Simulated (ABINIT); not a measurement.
Single-point calculation of SnO (part 2 of 2)

Continued. System: SnO (4 atoms in the cell). Method: Kohn-Sham DFT of a periodic cell, BLYP, JTH PAW PBE v2.0, no spin polarisation (ABINIT 10.8.3); cutoff 625.86 eV, 2×2×2 k-mesh, methfessel-paxton of 0.1 eV. The structure derives from a Materials Project entry.

Geometry of the input (Å; fractional positions):
```
3.8137  0.0000  0.0000
0.0000  3.8137  0.0000
0.0000  0.0000  4.8869
Sn 0.5092  -0.0043  0.7698
Sn 0.0032  0.5008  0.2249
O  0.0068  0.0034  -0.0019
O  0.4936  0.4956  -0.0016
```

What the program printed, continued
```
 Mean square residual over all n,k,spin=   17.396E-07; max=  15.468E-05
   0.0000  0.0000  0.0000    1  5.67259E-07 kpt; spin; max resid(k); each band:
  2.17E-14 2.48E-15 1.28E-15 1.90E-15 7.35E-16 1.01E-15 5.41E-15 7.44E-16
  1.19E-15 1.12E-15 1.17E-13 1.08E-13 6.51E-14 6.28E-14 8.65E-14 7.84E-14
  1.45E-13 1.29E-13 1.28E-13 8.05E-14 2.90E-14 4.57E-14 5.67E-07 3.88E-08
   0.5000  0.0000  0.0000    1  1.28730E-04 kpt; spin; max resid(k); each band:
  2.61E-14 1.94E-14 1.01E-15 7.88E-16 1.20E-15 2.06E-15 5.80E-16 6.47E-16
  1.49E-16 5.10E-16 1.04E-13 1.00E-13 6.95E-14 7.09E-14 1.08E-13 1.07E-13
  1.13E-13 9.37E-14 8.20E-14 4.47E-14 1.72E-13 1.49E-13 1.29E-04 1.38E-05
   0.0000  0.5000  0.0000    1  1.54678E-04 kpt; spin; max resid(k); each band:
  1.70E-14 2.74E-14 1.08E-15 2.14E-15 1.70E-15 1.64E-15 1.17E-15 1.28E-15
  2.43E-16 1.38E-16 1.02E-13 9.97E-14 7.06E-14 7.35E-14 1.05E-13 1.09E-13
  1.10E-13 1.15E-13 4.94E-14 9.30E-14 1.01E-13 1.65E-13 3.61E-05 1.55E-04
   0.5000  0.5000  0.0000    1  1.11774E-13 kpt; spin; max resid(k); each band:
  8.66E-15 4.02E-14 2.60E-16 6.49E-16 7.66E-16 7.31E-16 6.05E-16 4.87E-16
  8.13E-16 5.36E-16 1.12E-13 7.73E-14 6.86E-14 6.94E-14 2.06E-14 1.91E-14
  1.01E-13 9.97E-14 4.80E-14 4.62E-14 2.72E-15 3.69E-14 1.06E-14 1.21E-14
   0.0000  0.0000  0.5000    1  1.21861E-13 kpt; spin; max resid(k); each band:
  2.16E-14 1.85E-15 2.82E-15 1.26E-15 6.54E-16 3.67E-15 2.38E-15 6.90E-16
  9.93E-16 1.17E-15 1.16E-13 1.08E-13 4.93E-14 8.74E-14 8.90E-14 1.22E-13
  1.05E-13 1.07E-13 3.99E-14 9.46E-14 1.78E-14 1.14E-14 1.24E-14 1.40E-14
   0.5000  0.0000  0.5000    1  5.23758E-08 kpt; spin; max resid(k); each band:
  2.62E-14 1.92E-14 1.07E-15 8.33E-16 1.13E-15 1.74E-15 6.28E-16 6.72E-16
  6.46E-16 5.93E-16 1.03E-13 9.99E-14 6.95E-14 6.85E-14 1.02E-13 1.02E-13
  1.07E-13 9.98E-14 8.60E-14 9.17E-14 7.99E-14 1.19E-13 1.19E-08 5.24E-08
   0.0000  0.5000  0.5000    1  5.83239E-11 kpt; spin; max resid(k); each band:
  1.65E-14 2.80E-14 1.11E-15 2.18E-15 1.45E-15 1.48E-15 4.05E-16 8.53E-16
  1.52E-15 2.47E-16 1.03E-13 1.00E-13 6.86E-14 6.59E-14 9.66E-14 9.78E-14
  1.05E-13 1.11E-13 9.30E-14 7.95E-14 1.24E-13 6.66E-14 2.67E-11 5.83E-11
   0.5000  0.5000  0.5000    1  7.19934E-09 kpt; spin; max resid(k); each band:
  8.84E-15 4.25E-14 1.90E-16 3.01E-16 6.54E-16 6.22E-16 5.83E-16 8.25E-16
  2.37E-16 2.80E-16 1.24E-13 8.19E-14 6.81E-14 6.93E-14 7.82E-14 1.60E-14
  1.34E-13 1.24E-13 3.92E-14 3.46E-14 1.02E-13 7.92E-14 7.20E-09 3.87E-11
 reduced coordinates (array xred) for    4 atoms
       0.509185000000     -0.004328000000      0.769766000000
       0.003193000000      0.500751000000      0.224902000000
       0.006846000000      0.003447000000     -0.001905000000
       0.493564000000      0.495629000000     -0.001614000000
 rms dE/dt=  8.5629E-02; max dE/dt=  1.9505E-01; dE/dt below (all hartree)
    1       0.015326720512     -0.002762505626      0.195047537498
    2       0.013643537762     -0.000322242107     -0.209432658630
    3       0.028964282929      0.027366168165      0.005489626016
    4      -0.058726646573     -0.021578183750      0.010986389984

 cartesian coordinates (angstrom) at end:
    1      1.94187640059570    -0.01650567291216     3.76177970328780
    2      0.01217712883746     1.90971169511022     1.09907657499660
    3      0.02610855747612     0.01314580742334    -0.00930956983650
    4      1.88230266756408     1.89017794819338    -0.00788747806620

 cartesian forces (hartree/bohr) at end:
    1     -0.00215416853236     0.00047709051927    -0.02106403204213
    2     -0.00192061500981     0.00013848668033     0.02273492422493
    3     -0.00404647686381    -0.00370347626281    -0.00053783878338
    4      0.00812126040598     0.00308789906321    -0.00113305339941
 frms,max,avg= 9.4705641E-03 2.2734924E-02   2.748E-05 -9.377E-05 -5.660E-05 h/b

 cartesian forces (eV/Angstrom) at end:
    1     -0.11077179970161     0.02453298089082    -1.08315607772869
    2     -0.09876199469746     0.00712127142519     1.16907680835627
    3     -0.20807820647348    -0.19044040641212    -0.02765678222908
    4      0.41761200087255     0.15878615409611    -0.05826394839851
 frms,max,avg= 4.8699599E-01 1.1690768E+00   1.413E-03 -4.822E-03 -2.911E-03 e/A
 length scales=  1.889726125908  1.889726125908  1.889726125908 bohr
              =  1.000000000000  1.000000000000  1.000000000000 angstroms
 Fermi (or HOMO) energy (hartree) =   0.24782   Average Vxc (hartree)=  -0.34932
 Eigenvalues (hartree) for nkpt=   8  k points:
 kpt#   1, nband= 24, wtk=  0.12500, kpt=  0.0000  0.0000  0.0000 (reduced coord)
  -0.57748   -0.55917   -0.55905   -0.55901   -0.55754   -0.55706   -0.55581   -0.55528
  -0.55426   -0.55421   -0.51288   -0.41251   -0.05101   -0.00504   -0.00128    0.00045
   0.10297    0.10916    0.10976    0.22854    0.30786    0.38356    0.41455    0.41517
      occupation numbers for kpt#   1
   2.00000    2.00000    2.00000    2.00000    2.00000    2.00000    2.00000    2.00000
   2.00000    2.00000    2.00000    2.00000    2.00000    2.00000    2.00000    2.00000
   2.00000    2.00000    2.00000    2.00000    0.00000    0.00000    0.00000    0.00000
 kpt#   2, nband= 24, wtk=  0.12500, kpt=  0.5000  0.0000  0.0000 (reduced coord)
  -0.57233   -0.57164   -0.55837   -0.55812   -0.55749   -0.55743   -0.55547   -0.55521
  -0.55493   -0.55431   -0.45941   -0.45523   -0.04981   -0.04184    0.04581    0.04701
   0.04859    0.05321    0.13844    0.13920    0.34663    0.35603    0.44572    0.45147
      occupation numbers for kpt#   2
   2.00000    2.00000    2.00000    2.00000    2.00000    2.00000    2.00000    2.00000
   2.00000    2.00000    2.00000    2.00000    2.00000    2.00000    2.00000    2.00000
   2.00000    2.00000    2.00000    2.00000    0.00000    0.00000    0.00000    0.00000
 kpt#   3, nband= 24, wtk=  0.12500, kpt=  0.0000  0.5000  0.0000 (reduced coord)
  -0.57227   -0.57172   -0.55835   -0.55816   -0.55743   -0.55740   -0.55541   -0.55535
  -0.55494   -0.55432   -0.45833   -0.45631   -0.04787   -0.04334    0.04527    0.04721
   0.04927    0.05235    0.13844    0.13950    0.34815    0.35368    0.44424    0.45317
      occupation numbers for kpt#   3
   2.00000    2.00000    2.00000    2.00000    2.00000    2.00000    2.00000    2.00000
   2.00000    2.00000    2.00000    2.00000    2.00000    2.00000    2.00000    2.00000
   2.00000    2.00000    2.00000    2.00000    0.00000    0.00000    0.00000    0.00000
 kpt#   4, nband= 24, wtk=  0.12500, kpt=  0.5000  0.5000  0.0000 (reduced coord)
  -0.57427   -0.57421   -0.55846   -0.55795   -0.55705   -0.55655   -0.55416   -0.55381
  -0.55358   -0.55344   -0.44855   -0.44835   -0.10654   -0.10568    0.04128    0.04141
   0.13436    0.13472    0.16262    0.16378    0.25086    0.25098    0.40896    0.40950
      occupation numbers for kpt#   4
   2.00000    2.00000    2.00000    2.00000    2.00000    2.00000    2.00000    2.00000
   2.00000    2.00000    2.00000    2.00000    2.00000    2.00000    2.00000    2.00000
   2.00000    2.00000    2.00000    2.00000    0.00695   -0.00695    0.00000    0.00000
 kpt#   5, nband= 24, wtk=  0.12500, kpt=  0.0000  0.0000  0.5000 (reduced coord)
  -0.57704   -0.55946   -0.55831   -0.55813   -0.55713   -0.55667   -0.55623   -0.55571
  -0.55526   -0.55517   -0.51168   -0.41253   -0.09914    0.00195    0.00224    0.10099
   0.10848    0.10919    0.11199    0.15551    0.29125    0.35094    0.35125    0.36916
      occupation numbers for kpt#   5
   2.00000    2.00000    2.00000    2.00000    2.00000    2.00000    2.00000    2.00000
   2.00000    2.00000    2.00000    2.00000    2.00000    2.00000    2.00000    2.00000
   2.00000    2.00000    2.00000    2.00000    0.00000    0.00000    0.00000    0.00000
 kpt#   6, nband= 24, wtk=  0.12500, kpt=  0.5000  0.0000  0.5000 (reduced coord)
  -0.57276   -0.57207   -0.55918   -0.55895   -0.55736   -0.55725   -0.55473   -0.55466
  -0.55438   -0.55410   -0.45856   -0.45442   -0.05282   -0.04655    0.03042    0.03299
   0.04797    0.05439    0.16717    0.17169    0.32901    0.33092    0.43704    0.43849
      occupation numbers for kpt#   6
   2.00000    2.00000    2.00000    2.00000    2.00000    2.00000    2.00000    2.00000
   2.00000    2.00000    2.00000    2.00000    2.00000    2.00000    2.00000    2.00000
   2.00000    2.00000    2.00000    2.00000    0.00000    0.00000    0.00000    0.00000
 kpt#   7, nband= 24, wtk=  0.12500, kpt=  0.0000  0.5000  0.5000 (reduced coord)
  -0.57271   -0.57215   -0.55914   -0.55898   -0.55731   -0.55722   -0.55473   -0.55465
  -0.55451   -0.55407   -0.45749   -0.45549   -0.05103   -0.04786    0.03067    0.03225
   0.04941    0.05296    0.16800    0.17103    0.32919    0.33040    0.43704    0.43805
      occupation numbers for kpt#   7
   2.00000    2.00000    2.00000    2.00000    2.00000    2.00000    2.00000    2.00000
   2.00000    2.00000    2.00000    2.00000    2.00000    2.00000    2.00000    2.00000
   2.00000    2.00000    2.00000    2.00000    0.00000    0.00000    0.00000    0.00000
 kpt#   8, nband= 24, wtk=  0.12500, kpt=  0.5000  0.5000  0.5000 (reduced coord)
  -0.57350   -0.57344   -0.55814   -0.55754   -0.55705   -0.55654   -0.55508   -0.55503
  -0.55445   -0.55384   -0.44720   -0.44700   -0.10325   -0.10234    0.02792    0.02805
   0.13434    0.13472    0.13788    0.13894    0.33107    0.33119    0.37914    0.38027
      occupation numbers for kpt#   8
   2.00000    2.00000    2.00000    2.00000    2.00000    2.00000    2.00000    2.00000
   2.00000    2.00000    2.00000    2.00000    2.00000    2.00000    2.00000    2.00000
   2.00000    2.00000    2.00000    2.00000    0.00000    0.00000    0.00000    0.00000
 Total charge density [el/Bohr^3]
)     Maximum=    4.3966E+00  at reduced coord.    0.5111    0.0000    0.7667
)Next maximum=    4.3240E+00  at reduced coord.    0.0000    0.5111    0.2167
)     Minimum=    2.6935E-03  at reduced coord.    0.5111    0.0000    0.2500
)Next minimum=    2.7015E-03  at reduced coord.    0.4889    0.0000    0.2500
   Integrated=    4.0000E+01

--- !EnergyTerms
iteration_state     : {dtset: 1, }
comment             : Components of total free energy in Hartree
kinetic             :  3.89345211286077E+01
hartree             :  6.47919878869389E+01
xc                  : -1.95162048423030E+01
Ewald energy        : -1.15889918335909E+02
psp_core            :  5.05590359665293E+00
local_psp           : -1.78545365972643E+02
PAW spherical_terms :  3.35929026361144E+01
internal            : -1.71576173902541E+02
'-kT*entropy'       :  5.33177585614205E-05
total_energy        : -1.71576120584782E+02
total_energy_eV     : -4.66882408781953E+03
...

--- !EnergyTermsDC
iteration_state     : {dtset: 1, }
comment             : '"Double-counting" decomposition of free energy'
band_energy         : -1.21561122565382E+01
Ewald energy        : -1.15889918335909E+02
psp_core            :  5.05590359665293E+00
xc_dc               : -6.76804825645734E+01
PAW spherical_terms :  1.90944377739743E+01
internal            : -1.71576171786393E+02
'-kT*entropy'       :  5.33177585614205E-05
total_energy_dc     : -1.71576118468634E+02
total_energy_dc_eV  : -4.66882403023621E+03
...

--- !EnergyTermsWithPAWCore
iteration_state     : {dtset: 1, }
comment             : 'Components of total free energy, including PAW core contributions'
Total energy        : -1.25065689237294E+04
Total energy DC     : -1.25065689216133E+04
Total energy (eV)   : -3.40321077595584E+05
Total energy DC (eV): -3.40321077538001E+05
...

 Cartesian components of stress tensor (hartree/bohr^3)
  sigma(1 1)= -3.55539652E-04  sigma(3 2)=  1.93970083E-06
  sigma(2 2)= -3.52039875E-04  sigma(3 1)=  3.04670307E-06
  sigma(3 3)= -2.65636107E-04  sigma(2 1)= -1.11790967E-06

-Cartesian components of stress tensor (GPa)         [Pressure=  9.5443E+00 GPa]
- sigma(1 1)= -1.04603377E+01  sigma(3 2)=  5.70679686E-02
- sigma(2 2)= -1.03573707E+01  sigma(3 1)=  8.96370990E-02
- sigma(3 3)= -7.81528409E+00  sigma(2 1)= -3.28900381E-02

== END DATASET(S) ==============================================================
================================================================================

 -outvars: echo values of variables after computation  --------
            acell      1.8897261259E+00  1.8897261259E+00  1.8897261259E+00 Bohr
           etotal     -1.7157611847E+02
            fcart     -2.1541685324E-03  4.7709051927E-04 -2.1064032042E-02
                      -1.9206150098E-03  1.3848668033E-04  2.2734924225E-02
                      -4.0464768638E-03 -3.7034762628E-03 -5.3783878338E-04
                       8.1212604060E-03  3.0878990632E-03 -1.1330533994E-03
            rprim      3.8136952200E+00  0.0000000000E+00  0.0000000000E+00
                       0.0000000000E+00  3.8136952200E+00  0.0000000000E+00
                       0.0000000000E+00  0.0000000000E+00  4.8869133000E+00
           strten     -3.5553965152E-04 -3.5203987503E-04 -2.6563610710E-04
                       1.9397008284E-06  3.0467030692E-06 -1.1179096734E-06
           xangst      1.9418764006E+00 -1.6505672912E-02  3.7617797033E+00
                       1.2177128837E-02  1.9097116951E+00  1.0990765750E+00
                       2.6108557476E-02  1.3145807423E-02 -9.3095698365E-03
                       1.8823026676E+00  1.8901779482E+00 -7.8874780662E-03
             xred      5.0918500000E-01 -4.3280000000E-03  7.6976600000E-01
                       3.1930000000E-03  5.0075100000E-01  2.2490200000E-01
                       6.8460000000E-03  3.4470000000E-03 -1.9050000000E-03
                       4.9356400000E-01  4.9562900000E-01 -1.6140000000E-03
 Calculation completed.
```

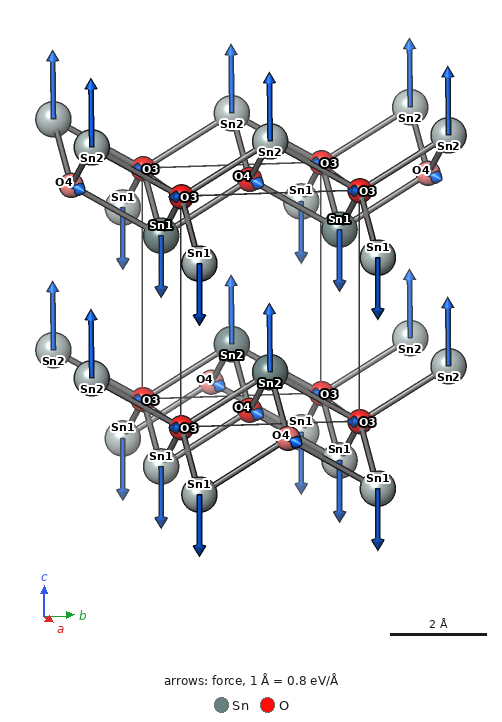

Figure 1. Forces on the atoms as blue arrows (ball-and-stick view of the cell of the calculation, seen at an oblique angle; neighbours outside the cell are drawn fainter; atoms are numbered from 1 in the order of the input). The largest act on Sn2 (1.17 eV/Å); Sn1 (1.09 eV/Å); O4 (0.45 eV/Å). 

Results in brief

- outcome: converged
- space group (tolerance 0.01 Å): P1 (1)
- electrons treated: 40
- free energy: −4668.8240 eV
- Fermi energy: 6.744 eV
- gap on the k-point mesh: 0.61 eV
- pressure: 9.54 GPa
- largest force (length of the vector): 1.173 eV/Å
- hardware: 1 thread of Arm Neoverse V1, 24 GiB of memory available, shared host

Remarks

The mesh needn't hold the band edges, so the true gap of this method can differ. The k-point mesh may be coarse for a cell of this size, so the results may not be converged.
